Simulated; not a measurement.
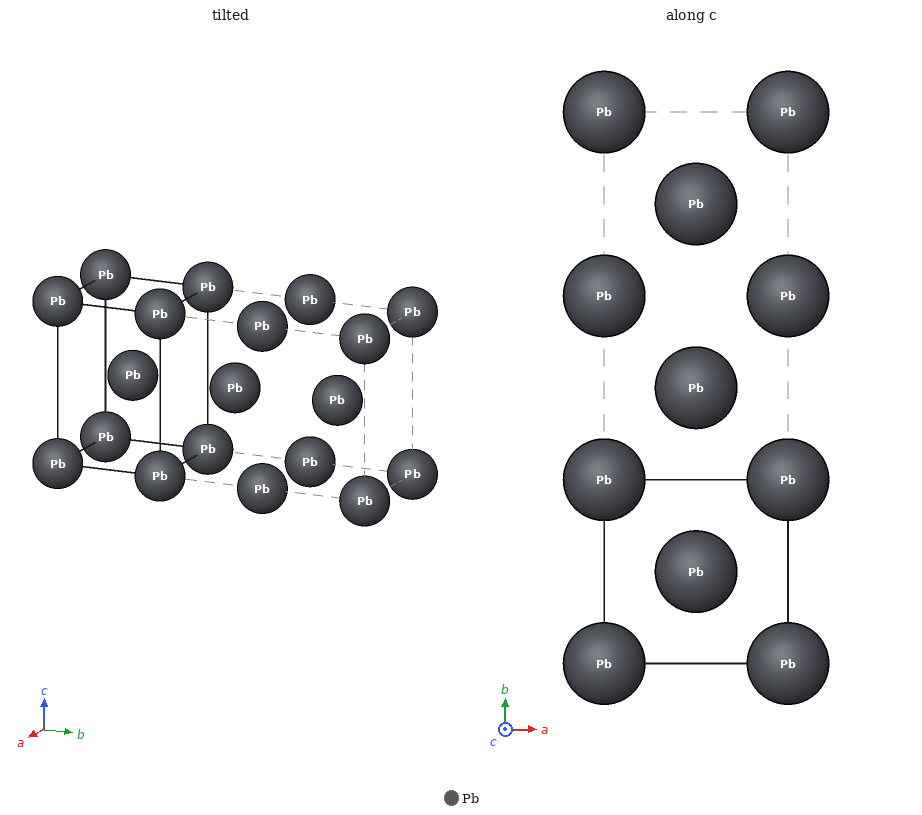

Structure drawing (spheres-only), viewed slightly off an axis and along the c axis. The drawing covers 1×3×1 cells, and the solid lines enclose one conventional unit cell. Cell: a = 3.493 Å, b = 3.493 Å, c = 5.199 Å, α = 90.00°, β = 90.00°, γ = 90.00°.

Describe the arrangement of the atoms.

- The element is lead.
- The symmetry is that of I4/mmm (No. 139), on a body-centred tetragonal lattice.
- The cell holds two atoms.

Source of the structure: a measured structure from the Crystallography Open Database. The cell was then strained or its atoms displaced on purpose. A calculation with the program used it as input.

Cost: the PBE single point behind this took 8.5 s of wall time on one thread of Arm Neoverse V1, with a peak memory of 0.38 GiB. The host was shared with other jobs. The program was a development build.
